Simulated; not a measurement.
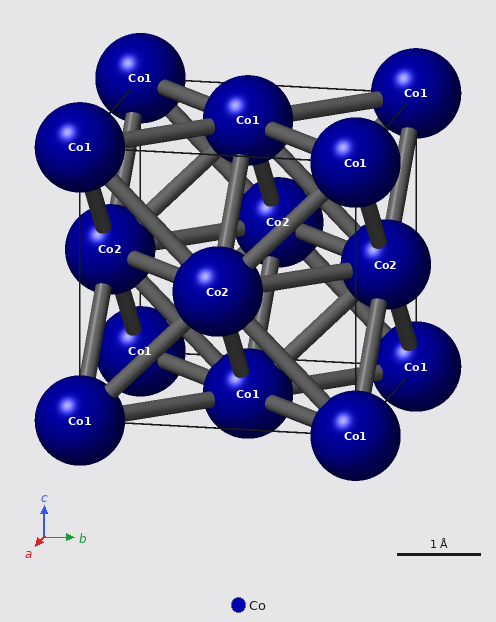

Figure 1. The input geometry of run A (ball-and-stick view of the cell 2 times as large as that of the calculation, set on its symmetry axes, seen slightly off an axis; atoms are numbered from 1 in the order of the input). Near neighbours in the crystal (not all of them lie inside the picture): Co has 12 Co at 2.42 Å.

## Two runs on Co

System: Co (2 atoms in the cell).
Method of run A: DFT, PBE, PAW, plane waves, scalar-relativistic, spin-polarised.

The structure derives from an entry of the Crystallography Open Database. Text and figures count atoms from 1; the logs count them from 0 in places.

### Input file, run A
```yaml
crystal:
  lattice:
    - [-1.71, -1.71, -3.42]
    - [1.71, -1.71, 0.0]
    - [-1.71, -1.71, 0.0]
  atoms:
    - { symbol: Co, position: [0.0, 0.0, 0.0] }
    - { symbol: Co, position: [0.5, 0.5, 0.0] }
hamiltonian:
  xc: pbe
  pseudopotentials: { kind: paw }
basis:
  ecutwfc: 420
kpoints:
  mp_grid: { grid: [8, 11, 13] }
scf:
  occupations: { method: fermi_dirac, width: 0.1 }
  lower_state_search: "off"
output:
  forces: true
  stress: true
magnetization:
  spin_polarized: true
```

Hardware: 2 threads of an Arm (aarch64) CPU, shared host.

### Output, shortened to warnings, some set-up lines, iterations and results (run A)
```
Warning: crystal.symmetry: narrowed to the stabiliser of the k-point mesh — unitary ops 32 → 8; excluded 24 operations that carry a point of the 8×11×13 mesh (shift [0, 0, 0]) off the mesh (the run samples exactly the mesh kpoints.mp_grid names, as under crystal.symmetry.detect: false, and its converged state has the mesh's symmetry, not the crystal's; ε∞, the Born charges and the force constants …
Basis set: ecut = 420 eV, 371 PW (Γ), exchange–correlation on 60×36×36 points (8 copies of the dense FFT grid, shifted against one another)
Symmetry: 8 space group operations
k-points: 318 of 1144
Initial density: superposition of atomic densities (chi_scale 0.1, normalization cell)
[...]
SCF iter   1: F=—  HF=-10250.073108 eV  |F-HF|=—  |Δ(HF+E_count)|=         —  Δρ=3.33e-1 (↑2.73e-1 ↓3.33e-1)  dr2=4.63e-1  dr2_m=1.68e1  M=3.944 μB ∫|m|=3.944 μB  …
SCF iter   2: F=—  HF=-10252.222670 eV  |F-HF|=—  |Δ(HF+E_count)|=         —  Δρ=4.49e-2 (↑4.49e-2 ↓2.57e-2)  dr2=3.96e-1  dr2_m=7.73e-2  M=3.273 μB ∫|m|=3.396 μB  β_m=0.30  …
SCF iter   3: F=—  HF=-10252.177137 eV  |F-HF|=—  |Δ(HF+E_count)|=   4.55e-2  Δρ=2.22e-2 (↑2.22e-2 ↓1.44e-2)  dr2=6.49e-2  dr2_m=3.96e-2  M=3.242 μB ∫|m|=3.394 μB  β_m=0.44  …
SCF iter   4: F=—  HF=-10252.178661 eV  |F-HF|=—  |Δ(HF+E_count)|=   1.52e-3  Δρ=8.49e-3 (↑8.49e-3 ↓6.57e-3)  dr2=1.01e-2  dr2_m=7.13e-3  M=3.202 μB ∫|m|=3.398 μB  β_m=0.51  …
SCF iter   5: F=—  HF=-10252.189186 eV  |F-HF|=—  |Δ(HF+E_count)|=   1.05e-2  Δρ=4.12e-3 (↑4.12e-3 ↓3.60e-3)  dr2=4.76e-3  dr2_m=3.14e-4  M=3.174 μB ∫|m|=3.405 μB  β_m=0.76  …
SCF iter   6: F=—  HF=-10252.191336 eV  |F-HF|=—  |Δ(HF+E_count)|=   2.15e-3  Δρ=8.61e-4 (↑4.83e-4 ↓8.61e-4)  dr2=1.72e-4  dr2_m=3.21e-5  M=3.170 μB ∫|m|=3.411 μB  β_m=0.71  …
SCF iter   7: F=—  HF=-10252.191382 eV  |F-HF|=—  |Δ(HF+E_count)|=   4.61e-5  Δρ=4.44e-4 (↑1.14e-4 ↓4.44e-4)  dr2=2.57e-5  dr2_m=9.21e-6  M=3.169 μB ∫|m|=3.413 μB  β_m=0.85  …
SCF iter   8: F=—  HF=-10252.191378 eV  |F-HF|=—  |Δ(HF+E_count)|=   3.33e-6  Δρ=7.38e-5 (↑7.38e-5 ↓5.59e-5)  dr2=5.22e-7  dr2_m=2.58e-7  M=3.169 μB ∫|m|=3.415 μB  β_m=0.83  …
SCF iter   9: F=-10252.191378 eV  HF=-10252.191378 eV  |F-HF|=1.21e-8  |Δ(HF+E_count)|=   1.55e-7  Δρ=1.37e-5 (↑1.10e-5 ↓1.37e-5)  dr2=1.87e-8  dr2_m=5.25e-9  M=3.169 μB …
SCF 1 converged in 9 iterations: F = -10252.191378 eV  dr2 = 1.87e-8
SCF converged after 9 iterations
Magnetization: 3.1688 μB (18.5844 up, 15.4156 down)
Absolute magnetization: 3.4163 μB (∫|ρ↑−ρ↓|, with the PAW one-centre terms)
Spin contamination: 0.0416 ħ² per cell (⟨S²⟩ above its minimum at these occupations)
Per-site moments (μB) at R_I (Å): [(1.641516745697013, 0.997550891558922), (1.641516745697013, 0.997550891558922)]
Free energy (F): -10252.191378 eV
Harris-Foulkes:  -10252.191378 eV  (|F-HF|=1.21e-8)
Internal energy: -10252.120410 eV  (E = F + TS)
E sigma→0 (E₀):  -10252.155894 eV
Entropy (-TS):   -0.070968 eV (-35.484 meV/atom)
Fermi energy:    20.683175 eV
--- Per-component energies (eV) ---
  E_band       = -427.006743
  E_kinetic    = 912.734248
  E_local      = -5429.977435  (includes V_loc(G=0)·N_el)
  E_nonlocal   = 908.217120
  E_hartree    = 2286.773730
  E_xc         = -319.958646
  E_vxc        = -413.034827  (∫ρ·V_xc dr)
  E_paw        = -3030.993850  (= ΣΔE_a)
  E_vpaw       = -978.493296  (= ΣTr[D̂ρ^β])
  E_aug_tail   = 0.000288  (compensation charges beyond the density's cutoff)
  E_ewald      = -5578.915865
  E_smearing   = -0.070968  (= −TS)
  E_closure    = -0.000000  (closes the sum)
  Σ components = -10252.191378   (vs F -10252.191378, Δ=0.00e0)
--- Forces (eV/Å), atoms counted from 1 ---
  atom   1  Co     0.00000000    -0.00000000     0.00000000
  atom   2  Co     0.00000000    -0.00000000    -0.00000000
  max |Σ_I F_I| component: 6.00e-29 eV/Å
--- Stress (GPa, compression-positive) ---
       22.964835       0.041071       0.008545
        0.041071      22.964835       0.008545
        0.008544       0.008544      22.847310
  P = ⅓ Tr σ = 22.9257 GPa (229.257 kbar)
```

Run B used a changed input.

### The two runs side by side

| quantity | run A | run B |
| --- | --- | --- |
| outcome | converged | converged |
| free energy per atom (eV) | −5126.0957 | −5125.9820 |
| energy per atom, smearing taken to zero (eV) | −5126.0779 | −5125.9460 |
| net moment of the cell (μB) | 3.17 | – |
| absolute moment of the cell (μB) | 3.42 | – |
| pressure (GPa) | 22.93 | 9.01 |
| largest force (eV/Å) | 0.000 | 0.000 |
| SCF iterations | 9 | 6 |
| irreducible k-points | 318 | 318 |
| plane waves at Γ | 371 | 371 |
| wall time (shared host) | 10 s | 3.7 s |

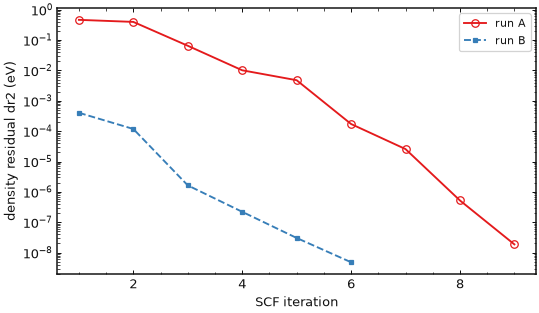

Figure 2. Convergence of the two runs: density residual dr2 against the SCF iteration. Run A takes 9 iterations in all, and run B takes 6.

Which change of the input explains these differences?

The change (lines with − go, lines with + come):
```diff
-magnetization:
-  spin_polarized: true
```

With the same functional and potentials, run B lies 113.7 meV per atom higher. The pressure goes from 22.93 to 9.01 GPa. The SCF takes 6 iterations against 9. The two runs start from different initial densities, which also moves the count.

### Output, shortened to warnings, some set-up lines, iterations and results (run B)
```
Warning: crystal.symmetry: narrowed to the stabiliser of the k-point mesh — unitary ops 32 → 8; excluded 24 operations that carry a point of the 8×11×13 mesh (shift [0, 0, 0]) off the mesh (the run samples exactly the mesh kpoints.mp_grid names, as under crystal.symmetry.detect: false, and its converged state has the mesh's symmetry, not the crystal's; ε∞, the Born charges and the force constants …
Basis set: ecut = 420 eV, 371 PW (Γ), exchange–correlation on 60×36×36 points (8 copies of the dense FFT grid, shifted against one another)
Symmetry: 8 space group operations
k-points: 318 of 1144
Initial density: superposition of atomic densities (neutral atoms: chi_scale 0, normalization atom), corrected by the library's trained network
[...]
SCF iter   1: F=—  HF=-10251.963641 eV  |F-HF|=—  |Δ(HF+E_count)|=         —  Δρ=3.20e-3  dr2=4.03e-4  ethr=1.77e-3  ⟨swp⟩=4.4  Hψ=24389  notcnv=0
SCF iter   2: F=—  HF=-10251.964066 eV  |F-HF|=—  |Δ(HF+E_count)|=   4.25e-4  Δρ=1.69e-3  dr2=1.18e-4  ethr=1.18e-6  ⟨swp⟩=2.2  Hψ=15089  notcnv=0
SCF iter   3: F=—  HF=-10251.963972 eV  |F-HF|=—  |Δ(HF+E_count)|=   9.38e-5  Δρ=1.64e-4  dr2=1.64e-6  ethr=3.46e-7  ⟨swp⟩=2.2  Hψ=9415  notcnv=0
SCF iter   4: F=—  HF=-10251.963971 eV  |F-HF|=—  |Δ(HF+E_count)|=   1.33e-6  Δρ=5.96e-5  dr2=2.21e-7  ethr=4.83e-9  ⟨swp⟩=2.1  Hψ=12373  notcnv=0
SCF iter   5: F=-10251.963971 eV  HF=-10251.963971 eV  |F-HF|=2.42e-8  |Δ(HF+E_count)|=   4.45e-8  Δρ=2.20e-5  dr2=3.04e-8  ethr=6.51e-10  ⟨swp⟩=2.2  Hψ=10427  notcnv=0
SCF iter   6: F=-10251.963971 eV  HF=-10251.963971 eV  |F-HF|=4.13e-9  |Δ(HF+E_count)|=   6.35e-9  Δρ=8.74e-6  dr2=4.82e-9  ethr=8.95e-11  ⟨swp⟩=2.3  Hψ=20192  notcnv=0
SCF 1 converged in 6 iterations: F = -10251.963971 eV  dr2 = 4.82e-9
SCF converged after 6 iterations
Free energy (F): -10251.963971 eV
Harris-Foulkes:  -10251.963971 eV  (|F-HF|=4.13e-9)
Internal energy: -10251.819976 eV  (E = F + TS)
E sigma→0 (E₀):  -10251.891973 eV
Entropy (-TS):   -0.143994 eV (-71.997 meV/atom)
Fermi energy:    20.528287 eV
--- Per-component energies (eV) ---
  E_band       = -428.940573
  E_kinetic    = 913.446857
  E_local      = -5426.295401  (includes V_loc(G=0)·N_el)
  E_nonlocal   = 904.990497
  E_hartree    = 2283.734662
  E_xc         = -320.124058
  E_vxc        = -413.266426  (∫ρ·V_xc dr)
  E_paw        = -3028.656955  (= ΣΔE_a)
  E_vpaw       = -975.280257  (= ΣTr[D̂ρ^β])
  E_aug_tail   = 0.000287  (compensation charges beyond the density's cutoff)
  E_ewald      = -5578.915865
  E_smearing   = -0.143994  (= −TS)
  E_closure    = 0.000000  (closes the sum)
  Σ components = -10251.963971   (vs F -10251.963971, Δ=0.00e0)
--- Forces (eV/Å), atoms counted from 1 ---
  atom   1  Co     0.00000000    -0.00000000     0.00000000
  atom   2  Co    -0.00000000    -0.00000000     0.00000000
  max |Σ_I F_I| component: 9.47e-29 eV/Å
--- Stress (GPa, compression-positive) ---
        9.028760      -0.091828      -0.025819
       -0.091828       9.028760      -0.025819
       -0.025819      -0.025819       8.978398
  P = ⅓ Tr σ = 9.0120 GPa (90.120 kbar)
```

For run A: Warnings: spin is on but no starting moments are given; the k-point mesh lowers the symmetry that the run can use. The cell is under a pressure of 23 GPa at this level, so it is not at its equilibrium volume. For run B: Warnings: the k-point mesh lowers the symmetry that the run can use. The run has no spin polarisation, so a magnetic state may lie lower. The cell is under a pressure of 9.0 GPa at this level, so it is not at its equilibrium volume.
